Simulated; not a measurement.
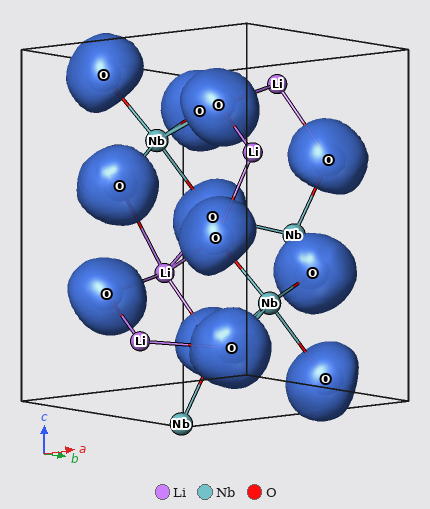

Figure. LiNbO3. Isosurface of the ELF at 0.7 (blue), seen at an oblique angle. Only the valence region is drawn (cores and ρ < 0.01 e/Å³ removed). Sticks mark near contacts.

Space group R3c (the run itself found P1); a cell that goes back to a database of computed crystals (as listed there, or changed since), not necessarily the ambient phase; started from the database structure prototype, which need not be the ambient phase.

These are results of DFT, PBE, plane waves, PAW, not measurements.

**Where are the electrons localised?**

At this value the surface marks out twelve regions wrapped around O (the valence shell of each), counted in one cell of 20 atoms. Any copies at cell faces, edges or corners count once. Profiles from the grid: Nb–O (1.88 Å): the ELF peaks at about 0.80 in the valence shell of O, 0.6 Å from its nucleus, and drops to about 0.30 between the two atoms (no shared electron pair shows on this line). Li–O (2.08 Å): the ELF peaks at about 0.85 in the valence shell of O, 0.6 Å from its nucleus, and falls to about 0 next to Li (an ionic contact with no shared pair).

**Does the calculation make it a metal, or give it a gap?**

It is gapped, with a Kohn–Sham gap of 3.5 eV on the k-point mesh (the band edges may lie off the mesh, which would make the gap smaller).

The PBE relaxation behind this (20 atoms in its input) took 3.4 min on one NVIDIA H100 GPU, with 2 threads of AMD EPYC 7R13 (Zen 3). The host was shared, so the time is rough. The program was a development build.
